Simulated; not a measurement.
**Energy of AlN along a strain of the cell**

System: AlN (Cmc2₁, 4 atoms in the cell).
Method: DFT r2SCAN, scalar-relativistic, plane waves, PAW, no spin polarisation.

The 7 runs differ only in the geometry, by a strain of the cell at fixed fractional positions. Against run 4, the strain is εxx = −0.94 η and εyy = η. The structure derives from an entry of the Crystallography Open Database.

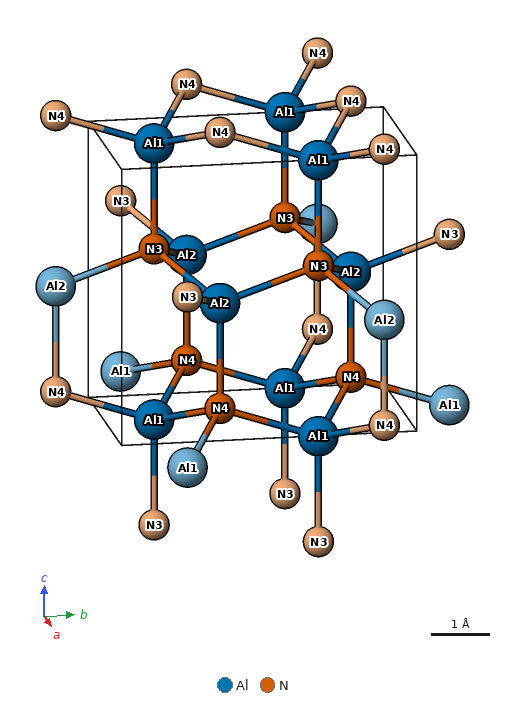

Figure 1. The structure of run 4 (ball-and-stick view of the cell 2 times as large as that of the calculation, set on its symmetry axes, seen slightly off an axis; neighbours outside the cell are drawn fainter; atoms are numbered from 1 in the order of the input). An atom can appear more than once, as a periodic image.

### Input of run 4
```yaml
crystal:
  lattice:
    - [3.1998652988, 0.0, 0.0]
    - [-1.5999326494, 2.6097375712, 0.0]
    - [0.0, 0.0, 4.9784048354]
  atoms:
    - { symbol: Al, position: [0.3333333333, 0.6666666667, 0.0016929024] }
    - { symbol: Al, position: [0.6666666667, 0.3333333333, 0.5016929024] }
    - { symbol: "N", position: [0.3333333333, 0.6666666667, 0.3833070976] }
    - { symbol: "N", position: [0.6666666667, 0.3333333333, 0.8833070976] }
basis:
  ecutwfc: 500
kpoints:
  mp_grid: { grid: [12, 12, 6] }
hamiltonian:
  xc: r2scan
scf:
  occupations: { method: gaussian, width: 0.05 }
output:
  forces: true
  stress: true
  eigenvalues: true
```

Command:
```bash
dft run input.yaml --threads 1 --pin off --max-ram 2560MiB --backend cpu --events-out ev --progress --plain --runs-dir out
```

Run 2 differs from it as follows:
```diff
-    - [3.1998652988, 0.0, 0.0]
-    - [-1.5999326494, 2.6097375712, 0.0]
+    - [3.2697652689, 0.0, 0.0]
+    - [-1.6348826344, 2.5492024213, 0.0]
```

### Results, with one run withheld

| run | strain parameter η (%) | free energy per atom, from the lowest run given (meV) | pressure (GPa) | gap on the mesh (eV) |
| --- | --- | --- | --- | --- |
| 1 | −3.0928 | 81.47 | 2.59 | 4.74 |
| 2 | −2.3196 | ? | ? | ? |
| 3 | −1.5464 | 43.37 | 1.45 | 4.81 |
| 4 | 0.0000 | 16.24 | 0.64 | 4.85 |
| 5 | 4.6392 | 0.00 | 0.17 | 4.87 |
| 6 | 6.1856 | 16.45 | 0.63 | 4.84 |
| 7 | 7.7320 | 44.09 | 1.38 | 4.72 |

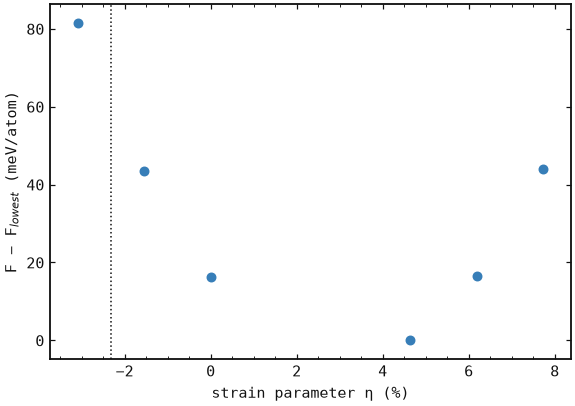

Figure 2. Free energy per atom of the runs given; the dotted line marks run 2.

Fit the runs given and predict run 2.

A cubic polynomial in the coordinate, fitted to the 6 runs given, misses them by at most 0.05 meV per atom. With x = η − 2.3196, it reads F = −4.2099 − 3.5113 x + 2.2861 x² + 0.0019831 x³ (meV per atom). At run 2 it gives 61.08 meV per atom, and the run itself gives 61.04. The fit has its minimum at η = 3.0868 %. The gap on the mesh lies between 4.72 eV (run 7) and 4.87 eV (run 5); run 2 has 4.79 eV. These are gaps of this functional on this mesh, which can miss the band edges; they aren't the measured gap.

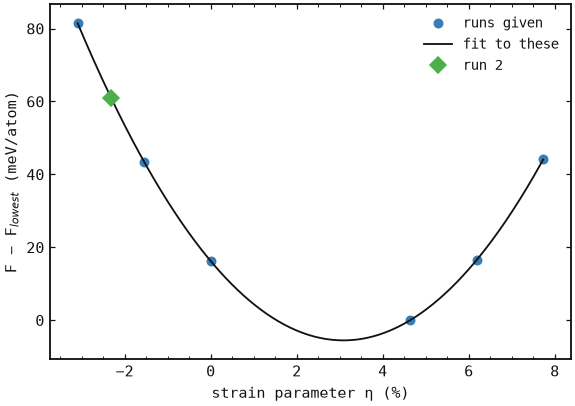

Figure 3. The fit and the withheld run.

### Output, shortened to warnings, some set-up lines, iterations and results (run 2)
```
Basis set: ecut = 500 eV, 1043 PW (Γ), exchange–correlation on 96×96×160 points (64 copies of the dense FFT grid, shifted against one another)
Symmetry: 4 space group operations
k-points: 172 of 864 (time reversal used)
Initial density: superposition of atomic densities (neutral atoms: chi_scale 0, normalization atom), corrected by the library's trained network
[...]
SCF iter   1: F=—  HF=-1856.561988 eV  |F-HF|=—  |Δ(HF+E_count)|=         —  Δρ=6.67e-3  dr2=1.86e-2  dr2_τ=3.21e-1  ethr=1.77e-3  ⟨swp⟩=5.7  Hψ=13733  notcnv=0
SCF iter   2: F=—  HF=-1856.704709 eV  |F-HF|=—  |Δ(HF+E_count)|=   1.43e-1  Δρ=4.55e-3  dr2=3.83e-3  dr2_τ=3.14e-4  ethr=1.16e-4  ⟨swp⟩=2.4  Hψ=5645  notcnv=0
SCF iter   3: F=—  HF=-1856.704422 eV  |F-HF|=—  |Δ(HF+E_count)|=   2.87e-4  Δρ=7.72e-4  dr2=1.68e-4  dr2_τ=6.09e-5  ethr=2.40e-5  ⟨swp⟩=1.1  Hψ=2078  notcnv=0
SCF iter   4: F=—  HF=-1856.704407 eV  |F-HF|=—  |Δ(HF+E_count)|=   1.53e-5  Δρ=1.87e-4  dr2=1.52e-5  dr2_τ=9.29e-7  ethr=1.05e-6  ⟨swp⟩=2.1  Hψ=3170  notcnv=0
SCF iter   5: F=—  HF=-1856.704403 eV  |F-HF|=—  |Δ(HF+E_count)|=   3.83e-6  Δρ=4.17e-5  dr2=8.19e-7  dr2_τ=8.29e-8  ethr=9.49e-8  ⟨swp⟩=2.0  Hψ=3344  notcnv=0
SCF iter   6: F=—  HF=-1856.704403 eV  |F-HF|=—  |Δ(HF+E_count)|=   5.12e-8  Δρ=1.70e-5  dr2=1.42e-7  dr2_τ=2.84e-9  ethr=6.25e-10  ⟨swp⟩=5.1  Hψ=10507  notcnv=0
SCF iter   7: F=-1856.704403 eV  HF=-1856.704403 eV  |F-HF|=4.80e-9  |Δ(HF+E_count)|=   1.08e-8  Δρ=4.32e-6  dr2=9.11e-9  dr2_τ=2.17e-10  ethr=6.25e-10  ⟨swp⟩=4.0  Hψ=6493  …
SCF 1 converged in 7 iterations: F = -1856.704403 eV  dr2 = 9.11e-9
SCF converged after 7 iterations
Free energy (F): -1856.704403 eV
Harris-Foulkes:  -1856.704403 eV  (|F-HF|=4.80e-9)
Internal energy: -1856.704403 eV  (E = F + TS)
E sigma→0 (E₀):  -1856.704403 eV
Fermi energy:    9.366547 eV
--- Per-component energies (eV) ---
  E_band       = 23.774512
  E_kinetic    = 321.857869
  E_local      = -449.388010  (includes V_loc(G=0)·N_el)
  E_nonlocal   = 108.757570
  E_hartree    = 157.761464
  E_xc         = -197.914614
  E_vxc        = -238.613593  (∫ρ·V_xc dr)
  E_paw        = -1205.042669  (= ΣΔE_a)
  E_vpaw       = -47.171617  (= ΣTr[D̂ρ^β])
  E_aug_tail   = 0.000041  (compensation charges beyond the density's cutoff)
  E_vtau       = 12.811477  (kinetic-family band-sum trace: ∫τ·v_τ [+ j·A + Jᵃ·Aᵃ] dr)
  E_ewald      = -592.556708
  E_core_change = -0.179345  (= ΣΔE_core)
  E_smearing   = -0.000000  (= −TS)
  E_closure    = 0.000000  (closes the sum)
  Σ components = -1856.704403   (vs F -1856.704403, Δ=0.00e0)
--- Forces (eV/Å), atoms counted from 1 ---
  atom   1  Al    -0.00000000    -1.16397632     0.15445767
  atom   2  Al     0.00000000     1.16397632     0.15445767
  atom   3  N     -0.00000000    -1.34494271    -0.15427658
  atom   4  N      0.00000000     1.34494271    -0.15427658
  max |Σ_I F_I| component: 3.62e-4 eV/Å
--- Stress (GPa, compression-positive) ---
      -16.562396       0.000000      -0.000000
        0.000000      22.242651       0.000000
        0.000000       0.000000       0.246262
  P = ⅓ Tr σ = 1.9755 GPa (19.755 kbar)
```

Time and hardware: 7 timed runs behind this (r2SCAN single point; inputs of 4 atoms) took 14 to 18 s of wall time each (median 16 s), on one thread of Intel Xeon Platinum 8375C (Ice Lake). The hosts were shared, and the program was a development build.
